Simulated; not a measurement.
A point defect in SiO2. A set of calculations on one system.

Supercell: a = 10.22 Å, b = 7.96 Å, c = 9.91 Å, α = 90.00°, β = 90.00°, γ = 90.00°.

These are results of DFT PBE, scalar-relativistic, plane waves, PAW, not measurements.

Core electrons are frozen (PAW), so the maps are meaningful between the atoms, not at the nuclei.

## 1. The defect

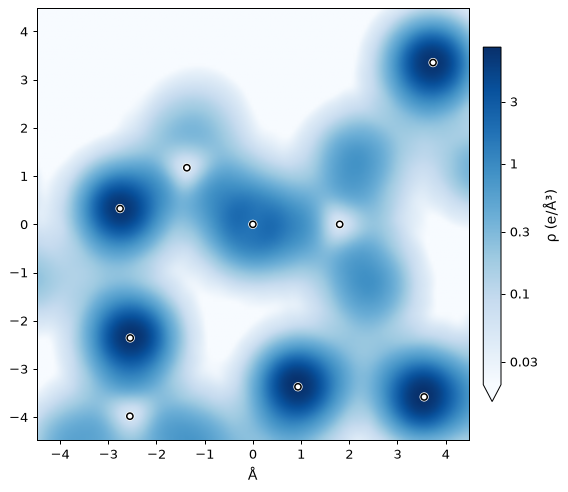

A point defect in SiO2, in a 48-site supercell (relaxed): valence pseudo-density, on a plane through the defect site (centre) and two of its neighbours; periodic copies of the defect may show near the edges. Circles mark nuclei.

Host space group Ima2; k mesh 1×2×1, Gaussian smearing of 0.05 eV; spin-polarised. The whole host distorts in the relaxation (its database cell isn't a minimum at this level), so more than the defect changes. Periodic copies of the defect are only 8.0 Å apart, so its states may overlap. The defect started at one place with small seeded moments; other sites and spin states weren't tried.

Which defect is it: a silicon vacancy, C on an oxygen site or an oxygen vacancy?

Answer. C on an oxygen site: the site holds an atom whose density differs from that of its host twins. Counted by group (filled d shells left out), the cell holds 2 valence electrons fewer than the perfect one.

## 2. Spin

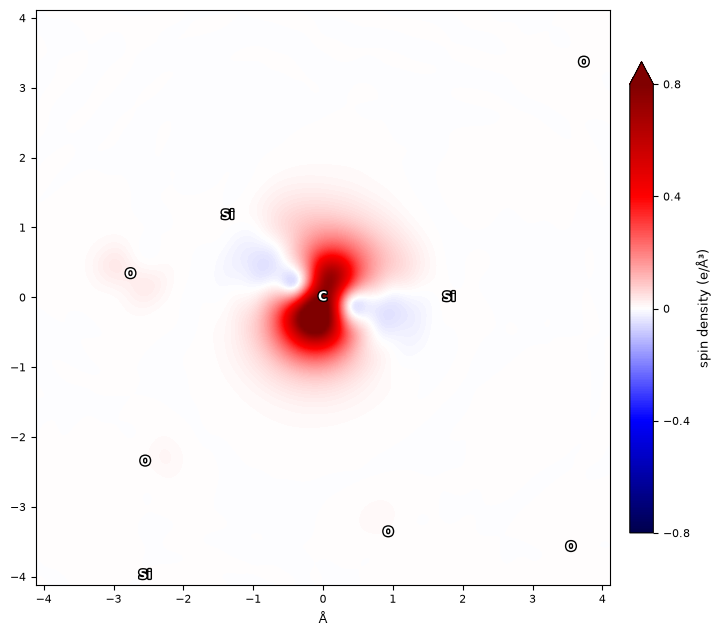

C on an oxygen site in SiO2 (48-site supercell, relaxed). Spin density (up less down): a map on a plane through the defect site (centre) and two of its neighbours; periodic copies of the defect may show near the edges.

What does the spin density show?

Answer. The supercell carries 2.0 μB.
- The unpaired spin is localised: over 95 % of it stands above the even share that like atoms far from the site hold, and about 85 % lies on the three atoms within 2.2 Å of the site, out of 48. The largest shares are on the C atom at the site (85 %).
- Shares are sums over atomic cells sized by the Bader volumes, so neighbours' cells catch the tails of the central atom's orbitals, and their own moments can be near zero or opposite.

## 3. States near the Fermi level

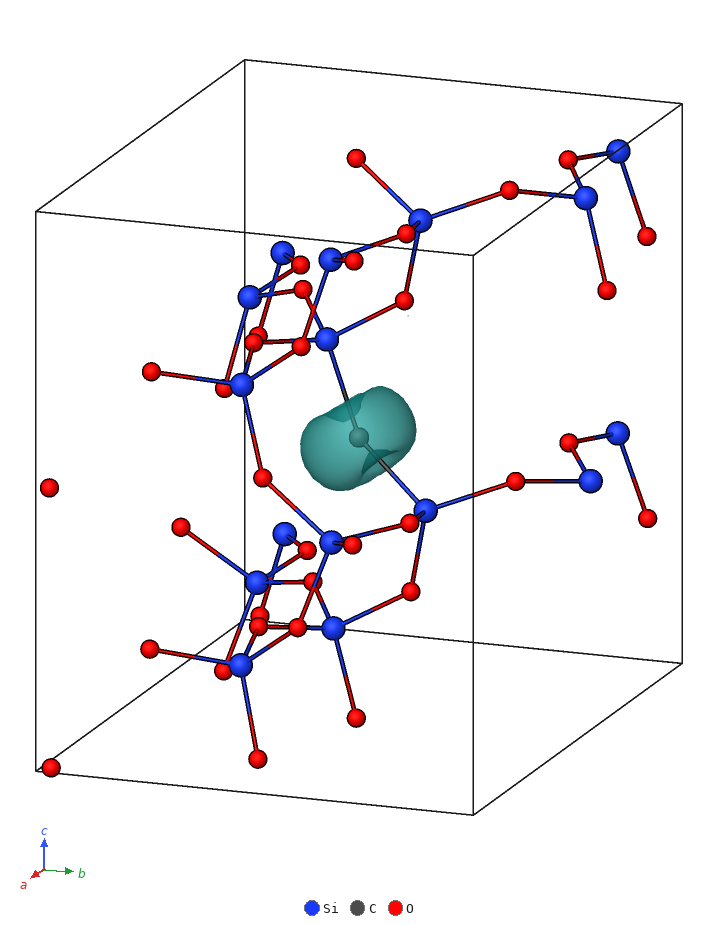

*C on an oxygen site in SiO2 (48-site supercell, relaxed). Density of the Kohn–Sham states between +1.04 and +1.24 eV from the Fermi level (set midway between the highest filled and lowest empty level), scaled to one electron: teal surface at 0.06 1/Å³, in the supercell (defect at the centre) seen slightly off an axis.*

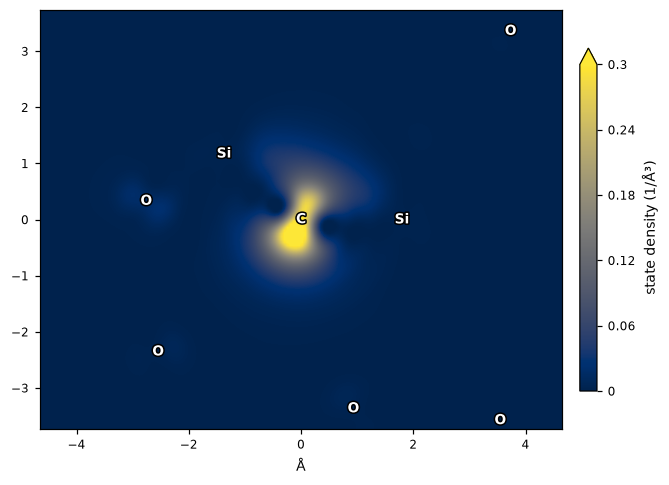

The same field as a map on a plane through the defect site (centre) and two of its neighbours; periodic copies of the defect may show near the edges.

Describe this state.

Answer. The summed density of these states is localised: over 95 % of it stands above the even share that like atoms far from the site hold, and about 80 % lies on the three atoms within 2.2 Å of the site, out of 48. The largest shares are on the C atom at the site (75 %).
Shares are sums over atomic cells sized by the Bader volumes.
Projected on a minimal set of atomic orbitals, a measure other than the cells, its character is C 2p (75 %), O 2p (10 %) and Si 3p (10 %).
The window holds 2 spin-orbitals, empty, all of one spin.
The perfect supercell's gap on this k mesh is 5.7 eV (semilocal functionals narrow gaps, and a coarse mesh can miss the band edges).

## 4. Another window

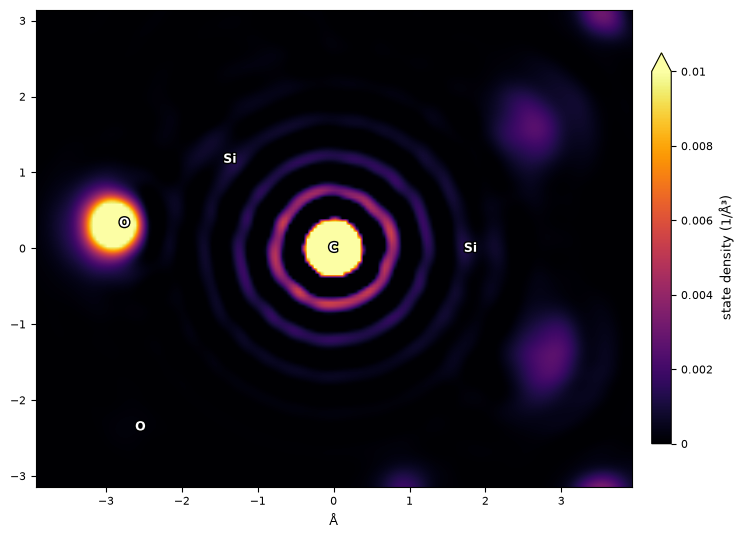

C on an oxygen site in SiO2 (48-site supercell, relaxed). Density of the Kohn–Sham states between −1.10 and −1.04 eV from the Fermi level (set midway between the highest filled and lowest empty level), scaled to one electron: a map on a plane through the defect site (centre) and two of its neighbours; periodic copies of the defect may show near the edges.

Is this a localised defect state, and where does it sit?

Answer. The state is localised: over 95 % of it stands above the even share that like atoms far from the site hold, and about 75 % lies on the three atoms within 2.2 Å of the site, out of 48. The largest shares are on the C atom at the site (75 %) and one O atom 2.8 Å from the site (under 10 %). Shares are sums over atomic cells sized by the Bader volumes. Projected on a minimal set of atomic orbitals, a measure other than the cells, its character is C 2p (80 %) and O 2p (20 %). The window holds 1 spin-orbital, filled, all of one spin. The perfect supercell's gap on this k mesh is 5.7 eV (semilocal functionals narrow gaps, and a coarse mesh can miss the band edges).

## 5. Changing the charge

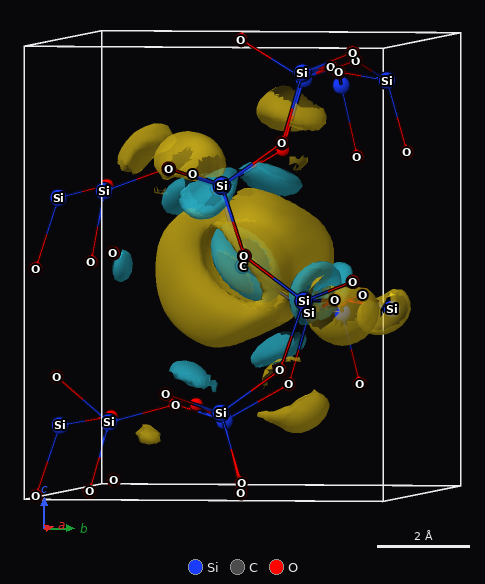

*C on an oxygen site in SiO2 (48-site supercell, charge −1 at the neutral defect's positions). Change of density from the neutral defect, for each electron added, positive where density is gained: yellow surfaces at +0.01 and cyan ones at −0.01 1/Å³, in the supercell (defect at the centre) seen at an oblique angle (the regions close to the nuclei are left out). Cores are masked to 0.8 Å (Si), 0.6 Å (C) and 0.6 Å (O).*

Host space group Ima2; k mesh 1×2×1, Gaussian smearing of 0.05 eV; spin-polarised; the charge is compensated by a uniform background, with no correction for the cell's size. The whole host distorts in the relaxation (its database cell isn't a minimum at this level), so more than the defect changes. The C atom has relaxed 0.3 Å away from where it was put; distances are from its end position. Periodic copies of the defect are only 8.0 Å apart, so its states may overlap. The defect started at one place with small seeded moments; other sites and spin states weren't tried.

Where does the charge come from or go?

Answer. The map is the change of the whole density, so it holds the host's screening as well as the carrier: about 65 % of it stands above the even share that like atoms far from the site hold, and about 50 % lies on the three atoms within 2.2 Å of the site, out of 48. The largest shares are on the C atom at the site (50 %). Shares are sums over atomic cells sized by the Bader volumes. The moment goes from 2.0 to 1.0 μB. The moment changes by about one μB, so the electron added is of one spin; this alone doesn't say whether it belongs to the defect or to a host band.

Time and hardware: 5 timed runs behind this (inputs of 48 atoms) took 5.6 s to 2.7 min of wall time each (median 2 min), on 4 threads of Arm Neoverse V1. Launch command: `dft run input.yaml --threads 4 --pin off --max-ram 10240MiB --backend cpu --events-out ev --progress --plain --runs-dir out`. The machines were shared, so the times are rough. The program was a development build.
